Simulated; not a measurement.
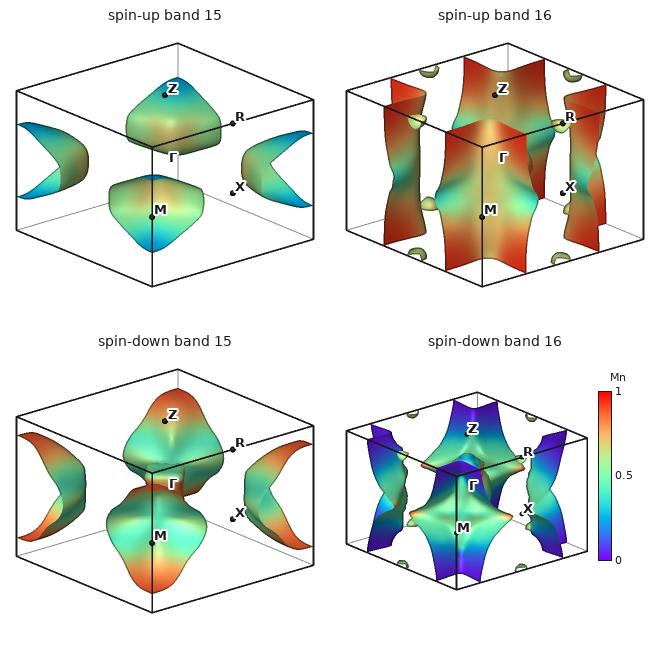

Fermi surface of MnFe in space group P4/mmm (the four sheets of greatest area among nine bands), coloured by the weight of the states on Mn (Voronoi cells).

The calculation used DFT PBE, scalar-relativistic, plane waves, PAW; levels and slopes on a dense k mesh at the converged density. Collinear spin polarisation. k mesh for the levels: 26×26×20. The geometry was not relaxed (residual pressure 7 GPa). The cell comes from a database of computed structures, not from a measurement.

On which elements do the states at the Fermi level lie?

Spin-up band 15: Mn (50 %) and Fe (50 %). Spin-up band 16: Mn (71 %) and Fe (29 %). Spin-down band 15: Mn (64 %) and Fe (36 %). Spin-down band 16: Fe (62 %) and Mn (38 %).

The run ends with moments that cancel, the order reached from its starting moments, not necessarily the lowest. A band edge lies within 0.03 eV of the Fermi level, so pockets and density of states there aren't settled.

Cost: the run behind this (2 atoms in its input) took 70 s (wall time) on one thread of Arm Neoverse V2, with a peak memory of 0.7 GiB. The host was shared with other jobs. The program was a development build.
